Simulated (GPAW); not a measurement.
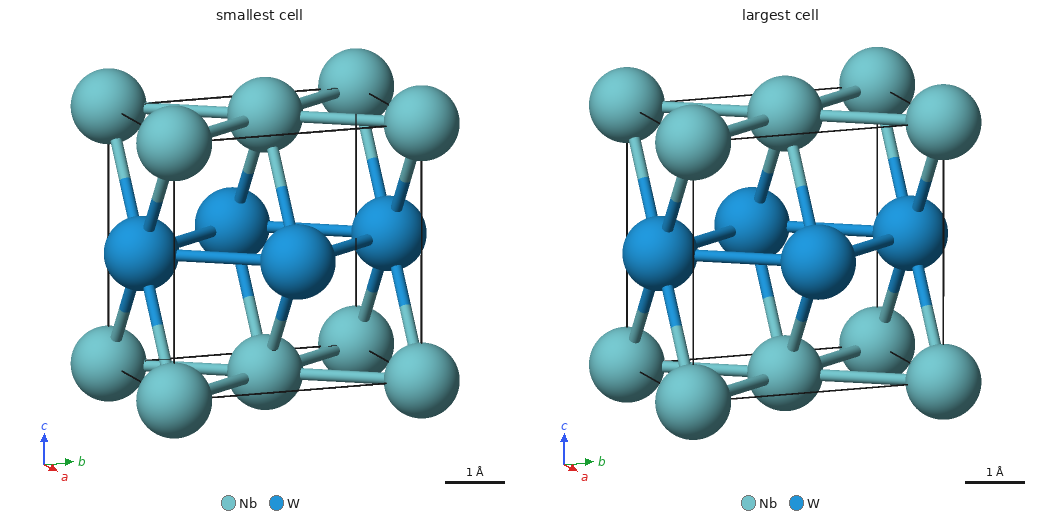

NbW, space group Cmmm (No. 65), relaxed (cell and atoms, zero pressure) with five choices of dispersion term on top of PBEsol; the smallest and the largest of the relaxed conventional cells are drawn to one scale (sticks follow a distance rule). The start was a structure listed in the Materials Project. It needn't be the stable form of this composition.

Alike in all runs: GPAW 26.7.0; functional PBEsol; potentials PAW data sets generated in the run's folder for this functional; cutoff 600 eV; k mesh 7 × 7 × 4 on the run's cell of 2 atoms; occupations fermi-dirac, width 0.05 eV; no spin polarisation; no spin-orbit coupling. All runs are metallic.

| level | volume (Å³/atom) | a (Å) | b (Å) | c (Å) |
| --- | --- | --- | --- | --- |
| none | 16.39 | 3.182 | 4.555 | 4.523 |
| D4 | 16.21 | 3.169 | 4.539 | 4.506 |
| D3 | 15.93 | 3.147 | 4.510 | 4.490 |
| D3(BJ) | ? | ? | ? | ? |
| D3(BJ)-ATM | 16.00 | 3.156 | 4.516 | 4.491 |

Question: What does D3(BJ) give?

Answer: Volume 15.90 Å³/atom; a 3.149 Å; b 4.505 Å; c 4.483 Å. That is the smallest volume of all.

Question: Order the levels by the relaxed volume, smallest first.

Answer: D3(BJ) (15.90 Å³/atom), D3 (15.93 Å³/atom), D3(BJ)-ATM (16.00 Å³/atom), D4 (16.21 Å³/atom), none (16.39 Å³/atom). Rows within a few tenths of a per cent can't be told apart.

Caveat: later steps reuse the first step's grids; pairwise dispersion terms can overbind metals strongly; spin-orbit coupling is left out, which matters for W, if less for volumes and forces than for levels.

Time and hardware: 5 timed runs behind this (inputs of 2 atoms) took 1.8 to 2.3 min of wall time each (median 2.3 min), on one thread of Arm Neoverse V2. Among them: PBEsol cell relaxation, 1.8 min; PBEsol+D4 cell relaxation, 1.9 min; PBEsol+D3 cell relaxation, 2.3 min; PBEsol+D3(BJ) cell relaxation, 2.3 min. This isn't a like-for-like benchmark. The hosts were shared with other jobs.
